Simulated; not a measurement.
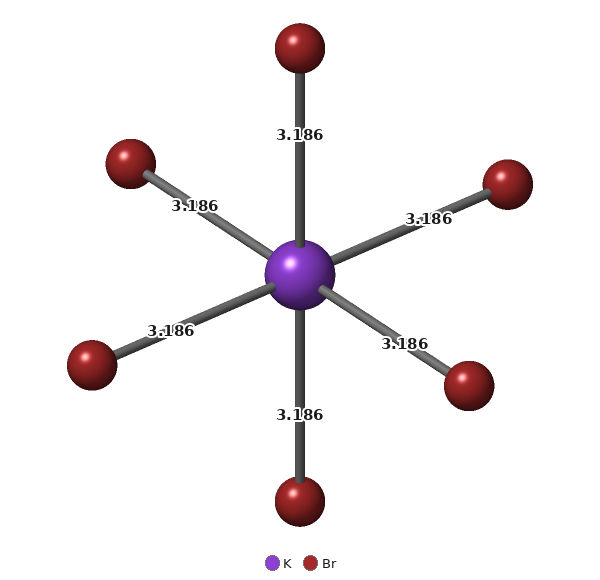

The surroundings of site K1 (at 0.000, 0.000, 0.000) in KBr (Fm-3m, No. 225), with bond lengths in Å.

Origin of the cell: the geometry relaxed with the program, DFT LDA, scalar-relativistic, plane waves, PAW.

```yaml
crystal:
  lattice:
    - [6.37160, 0.00000, 0.00000]
    - [0.00000, 6.37160, 0.00000]
    - [0.00000, 0.00000, 6.37160]
  atoms:
    - { symbol: K, position: [0.00000, 0.00000, 0.00000] }
    - { symbol: Br, position: [0.50000, 0.00000, 0.00000] }
    - { symbol: K, position: [0.00000, 0.50000, 0.50000] }
    - { symbol: Br, position: [0.50000, 0.50000, 0.50000] }
    - { symbol: K, position: [0.50000, 0.00000, 0.50000] }
    - { symbol: Br, position: [0.00000, 0.00000, 0.50000] }
    - { symbol: K, position: [0.50000, 0.50000, 0.00000] }
    - { symbol: Br, position: [0.00000, 0.50000, 0.00000] }
```

Bond valence s = exp((R0 − d)/b), R0 fitted to published crystal structures with b = 0.37 Å; R0 in Å: K+–Br 2.661.

Question: Calculate the bond-valence sum of K1 from the bonds drawn.

Answer: 6 × 0.242 = 1.45 v.u., against a formal valence of 1: overbonded (bonds short for this ion) by 0.45.

Question: And over the whole structure?

Answer:
```
site              x, y, z  formal valence  bond-valence sum  difference
  K1  0.000, 0.000, 0.000              +1              1.45        0.45
 Br1  0.500, 0.000, 0.000              −1              1.45        0.45
```

These sums include all anions within 5 Å. The global instability index (root mean square of the differences over all atoms) is 0.45 v.u.: above 0.2, which by the usual rule of thumb marks a strained structure, or a parameter that doesn't suit the bond. Cells relaxed with LDA tend to have short bonds, which raises the sums.

Time and hardware: the LDA cell relaxation behind this (2 atoms in its input) took 5.8 s of wall time on one thread (processor not recorded). Command: `dft run input.yaml --threads 1 --pin off --max-ram 1228MiB --backend cpu --events-out ev --progress --plain --runs-dir out`. The program was a development build.
